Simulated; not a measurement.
# Two runs on BaTiO3

System: BaTiO3 (Amm2, 5 atoms in the cell).
Method of run A: DFT PBE, scalar-relativistic, plane waves, PAW, spin-polarised.

The structure derives from an entry of the Crystallography Open Database. Text and figures count atoms from 1; the logs count them from 0 in places.

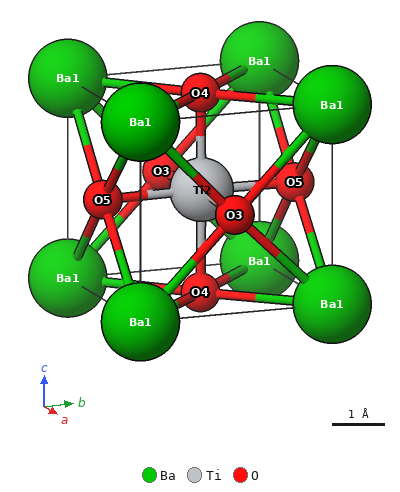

Figure 1. The structure (ball-and-stick view of the cell of the calculation, seen slightly off an axis; atoms are numbered from 1 in the order of the input). An atom can appear more than once, as a periodic image.

**Input file, run A**
```yaml
crystal:
  lattice:
    - [3.9841, 0.0, 0.0]
    - [0.0, 2.83705, 2.8458]
    - [0.0, -2.83705, 2.8458]
  atoms:
    - { symbol: Ba, position: [0.0, 0.0, 0.0] }
    - { symbol: Ti, position: [0.5, 0.5079, 0.5079], spin: 2.5 }
    - { symbol: O, position: [0.0, 0.4921, 0.4921] }
    - { symbol: O, position: [0.5, 0.50251, 0.99371] }
    - { symbol: O, position: [0.5, 0.99371, 0.50251] }
basis:
  ecutwfc: 420
kpoints:
  mp_grid: { grid: [8, 8, 8] }
hamiltonian:
  xc: pbe
scf:
  occupations: { method: gaussian, width: 0.02 }
output:
  forces: true
  stress: true
  eigenvalues: true
  populations: true
magnetization:
  spin_polarized: true
```

Command:
```bash
dft run input.yaml --threads 1 --pin off --max-ram 2560MiB --backend cpu --events-out ev --progress --plain --runs-dir out
```

Hardware: 1 thread of Arm Neoverse V1, 24 GiB of memory available, shared host.

**Output, shortened to warnings, some set-up lines, iterations and results (run A)**
```
Warning: where an SCF of this run starts from atoms to list the orders of its open shells, Ti (site 1, from 0) starts with 2.00 μB on its 3d shell, in the place of the 2.50 μB that the deck gives it: its open shells can hold no more by Hund's first rule. To start from spheres of the given moment, type scf.initial_density.shell_occupations: []
WARN: the starting moments were not kept: the SCF closed with an absolute magnetisation of 2.4e-6 μB, where they sum to 2.5 μB in size (1 site). That is at most 0.1 of that sum. Measured as dr2_m measures the in/out step, that magnetisation stands 9.6e-13 eV from none, at or under the dr2_threshold of 1.0e-7 eV: it is no larger than a step whose dr2_m would equal this threshold. The system may …
Basis set: ecut = 420 eV, 1249 PW (Γ), exchange–correlation on 54×54×54 points (8 copies of the dense FFT grid, shifted against one another)
Symmetry: 4 space group operations
k-points: 105 of 512 (time reversal used)
Initial density: superposition of atomic densities (chi_scale 0.1, normalization cell, long waves kept (reshape's long-wave potential 0.00 eV rms))
[...]
SCF iter   1: F=—  HF=-10160.900539 eV  |F-HF|=—  |Δ(HF+E_count)|=         —  Δρ=7.14e-2 (↑7.14e-2 ↓4.75e-2)  dr2=1.97e0  dr2_m=1.79e0  M=0.000 μB ∫|m|=0.179 μB  β_m=0.30  …
SCF iter   2: F=—  HF=-10160.114135 eV  |F-HF|=—  |Δ(HF+E_count)|=   7.86e-1  Δρ=4.87e-2 (↑4.87e-2 ↓3.61e-2)  dr2=9.41e-1  dr2_m=9.07e-1  M=0.000 μB ∫|m|=0.133 μB  β_m=0.64  …
SCF iter   3: F=—  HF=-10159.548170 eV  |F-HF|=—  |Δ(HF+E_count)|=   5.66e-1  Δρ=4.07e-3 (↑3.23e-3 ↓4.07e-3)  dr2=2.74e-2  dr2_m=1.25e-3  M=0.000 μB ∫|m|=0.035 μB  β_m=0.77  …
SCF iter   4: F=—  HF=-10159.564511 eV  |F-HF|=—  |Δ(HF+E_count)|=   1.63e-2  Δρ=1.45e-3 (↑1.01e-3 ↓1.45e-3)  dr2=3.53e-3  dr2_m=1.19e-4  M=0.000 μB ∫|m|=0.012 μB  β_m=0.88  …
SCF iter   5: F=—  HF=-10159.565956 eV  |F-HF|=—  |Δ(HF+E_count)|=   1.45e-3  Δρ=1.24e-3 (↑1.24e-3 ↓1.06e-3)  dr2=2.85e-3  dr2_m=5.98e-6  M=0.000 μB ∫|m|=0.003 μB  β_m=0.71  …
SCF iter   6: F=—  HF=-10159.565745 eV  |F-HF|=—  |Δ(HF+E_count)|=   2.11e-4  Δρ=1.96e-4 (↑1.96e-4 ↓1.84e-4)  dr2=6.71e-5  dr2_m=2.72e-6  M=0.000 μB ∫|m|=0.002 μB  β_m=0.85  …
SCF iter   7: F=—  HF=-10159.567612 eV  |F-HF|=—  |Δ(HF+E_count)|=   1.87e-3  Δρ=1.46e-4 (↑1.35e-4 ↓1.46e-4)  dr2=3.86e-5  dr2_m=3.46e-7  M=0.000 μB ∫|m|=0.001 μB  β_m=0.74  …
SCF iter   8: F=—  HF=-10159.567609 eV  |F-HF|=—  |Δ(HF+E_count)|=   3.71e-6  Δρ=4.05e-5 (↑4.05e-5 ↓3.95e-5)  dr2=2.95e-6  dr2_m=1.05e-7  M=0.000 μB ∫|m|=0.000 μB  β_m=0.76  …
SCF iter   9: F=—  HF=-10159.567610 eV  |F-HF|=—  |Δ(HF+E_count)|=   1.57e-6  Δρ=1.19e-5 (↑9.95e-6 ↓1.19e-5)  dr2=3.38e-7  dr2_m=3.47e-9  M=0.000 μB ∫|m|=0.000 μB  β_m=0.88  …
SCF iter  10: F=—  HF=-10159.567610 eV  |F-HF|=—  |Δ(HF+E_count)|=   1.91e-7  Δρ=2.96e-6 (↑2.60e-6 ↓2.96e-6)  dr2=1.82e-8  dr2_m=1.73e-10  M=0.000 μB ∫|m|=0.000 μB  β_m=0.94  …
SCF iter  11: F=-10159.567610 eV  HF=-10159.567610 eV  |F-HF|=4.55e-10  |Δ(HF+E_count)|=   1.26e-8  Δρ=5.42e-7 (↑5.42e-7 ↓5.21e-7)  dr2=6.66e-10  dr2_m=6.02e-12  M=0.000 μB …
SCF 1 converged in 11 iterations: F = -10159.567610 eV  dr2 = 6.66e-10
WARN: the starting moments were not kept: the SCF closed with an absolute magnetisation of 2.4e-6 μB, where they sum to 2.5 μB in size (1 site). That is at most 0.1 of that sum. Measured as dr2_m measures the in/out step, that magnetisation stands 9.6e-13 eV from none, at or under the dr2_threshold …
SCF converged after 11 iterations
Magnetization: 0.0000 μB (20.0000 up, 20.0000 down)
Absolute magnetization: 0.0000 μB (∫|ρ↑−ρ↓|, with the PAW one-centre terms)
Spin contamination: 0.0000 ħ² per cell (⟨S²⟩ above its minimum at these occupations)
Per-site moments (μB) at R_I (Å): [(1.637433258921159e-8, 1.1553449985), (6.430454605359126e-7, 0.8052931492784361), (-3.1760409666763224e-7, 0.8225574902691973), (-3.1378605705156556e-7, 0.8052931492784361), (-3.13786057231075e-7, 0.8052931492784361)]
Free energy (F): -10159.567610 eV
Harris-Foulkes:  -10159.567610 eV  (|F-HF|=4.55e-10)
Internal energy: -10159.567610 eV  (E = F + TS)
E sigma→0 (E₀):  -10159.567610 eV
Fermi energy:    11.186825 eV
--- Per-component energies (eV) ---
  E_band       = -141.909522
  E_kinetic    = 969.821133
  E_local      = -2100.616255  (includes V_loc(G=0)·N_el)
  E_nonlocal   = 203.468816
  E_hartree    = 820.181402
  E_xc         = -491.472583
  E_vxc        = -546.146240  (∫ρ·V_xc dr)
[...]
```

For run B the input was changed thus:
```diff
-    - { symbol: Ti, position: [0.5, 0.5079, 0.5079], spin: 2.5 }
+    - { symbol: Ti, position: [0.5, 0.5079, 0.5079] }
-magnetization:
-  spin_polarized: true
```

Predict how the results change.

The energy is the same within 0.01 meV per atom. The SCF takes 6 iterations against 11. On the same kind of shared host run B took about 0.32 times as long. The two runs start from different initial densities, which also moves the count.

**Output, shortened to warnings, some set-up lines, iterations and results (run B)**
```
Basis set: ecut = 420 eV, 1249 PW (Γ), exchange–correlation on 54×54×54 points (8 copies of the dense FFT grid, shifted against one another)
Symmetry: 4 space group operations
k-points: 105 of 512 (time reversal used)
Initial density: superposition of atomic densities (neutral atoms: chi_scale 0, normalization atom), corrected by the library's trained network
[...]
SCF iter   1: F=—  HF=-10159.567880 eV  |F-HF|=—  |Δ(HF+E_count)|=         —  Δρ=1.60e-3  dr2=9.29e-4  ethr=1.77e-3  ⟨swp⟩=6.3  Hψ=13232  notcnv=0
SCF iter   2: F=—  HF=-10159.568156 eV  |F-HF|=—  |Δ(HF+E_count)|=   2.76e-4  Δρ=7.75e-4  dr2=2.35e-4  ethr=2.32e-6  ⟨swp⟩=2.0  Hψ=5630  notcnv=0  defer=22
SCF iter   3: F=—  HF=-10159.568286 eV  |F-HF|=—  |Δ(HF+E_count)|=   1.30e-4  Δρ=1.09e-4  dr2=1.32e-5  ethr=5.87e-7  ⟨swp⟩=2.9  Hψ=4221  notcnv=0  defer=22
SCF iter   4: F=—  HF=-10159.567610 eV  |F-HF|=—  |Δ(HF+E_count)|=   6.75e-4  Δρ=5.71e-5  dr2=2.53e-6  ethr=3.31e-8  ⟨swp⟩=2.0  Hψ=4513  notcnv=0  defer=22
SCF iter   5: F=—  HF=-10159.567610 eV  |F-HF|=—  |Δ(HF+E_count)|=   1.34e-7  Δρ=1.91e-5  dr2=1.39e-7  ethr=6.32e-9  ⟨swp⟩=2.6  Hψ=4530  notcnv=0  defer=22
SCF iter   6: F=-10159.567610 eV  HF=-10159.567610 eV  |F-HF|=5.51e-10  |Δ(HF+E_count)|=   1.44e-8  Δρ=4.56e-6  dr2=7.16e-9  ethr=2.50e-10  ⟨swp⟩=8.3  Hψ=12072  notcnv=0
SCF 1 converged in 6 iterations: F = -10159.567610 eV  dr2 = 7.16e-9
SCF converged after 6 iterations
Free energy (F): -10159.567610 eV
Harris-Foulkes:  -10159.567610 eV  (|F-HF|=5.51e-10)
Internal energy: -10159.567610 eV  (E = F + TS)
E sigma→0 (E₀):  -10159.567610 eV
Fermi energy:    11.186846 eV
--- Per-component energies (eV) ---
  E_band       = -141.909118
  E_kinetic    = 969.821203
  E_local      = -2100.615420  (includes V_loc(G=0)·N_el)
  E_nonlocal   = 203.468676
  E_hartree    = 820.180620
  E_xc         = -491.472678
  E_vxc        = -546.146356  (∫ρ·V_xc dr)
  E_paw        = -6744.450242  (= ΣΔE_a)
  E_vpaw       = -308.806925  (= ΣTr[D̂ρ^β])
  E_aug_tail   = 0.007408  (compensation charges beyond the density's cutoff)
  E_ewald      = -2816.507178
  E_smearing   = -0.000000  (= −TS)
  E_closure    = -0.000000  (closes the sum)
  Σ components = -10159.567610   (vs F -10159.567610, Δ=0.00e0)
--- Forces (eV/Å), atoms counted from 1 ---
  atom   1  Ba    -0.00000000     0.00000000     0.08853127
  atom   2  Ti    -0.00000000     0.00000000     0.20108983
  atom   3  O     -0.00000000     0.00000000     0.09003063
  atom   4  O     -0.00000000     0.01256639    -0.18982664
  atom   5  O     -0.00000000    -0.01256639    -0.18982664
  max |Σ_I F_I| component: 1.55e-6 eV/Å
--- Stress (GPa, compression-positive) ---
        2.600595       0.000000       0.000000
        0.000000       1.934987      -0.000000
        0.000000      -0.000000       1.229106
  P = ⅓ Tr σ = 1.9216 GPa (19.216 kbar)
--- Löwdin populations: 5 sites ---
  site symbol       q [e]
     0     Ba      8.2274
     1     Ti     10.7839
     2      O      6.8728
     3      O      6.8797
     4      O      6.8797
  spilling = 0.008914 (of n_electrons = 40.000000)
```

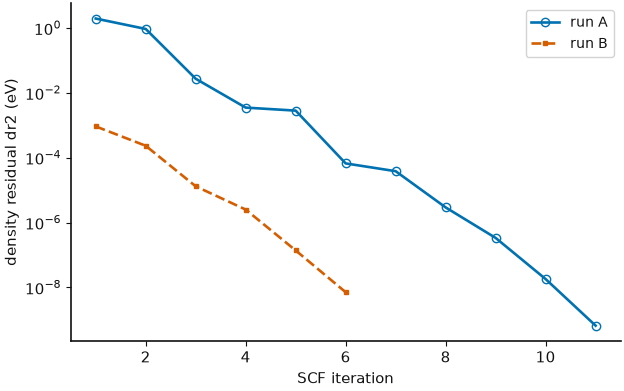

Figure 2. Convergence of the two runs: density residual dr2 against the SCF iteration. Run A takes 11 iterations in all, and run B takes 6.

**The two runs side by side**

| quantity | run A | run B |
| --- | --- | --- |
| outcome | converged | converged |
| free energy per atom (eV) | −2031.9135 | −2031.9135 |
| gap on the mesh (eV) | 1.86 | 1.86 |
| net moment of the cell (μB) | 0.00 | – |
| absolute moment of the cell (μB) | 0.00 | – |
| pressure (GPa) | 1.92 | 1.92 |
| largest force (eV/Å) | 0.201 | 0.201 |
| SCF iterations | 11 | 6 |
| irreducible k-points | 105 | 105 |
| plane waves at Γ | 1249 | 1249 |
| wall time (shared host) | 78 s | 25 s |

For run A: Warnings: starting moments were lost or changed.
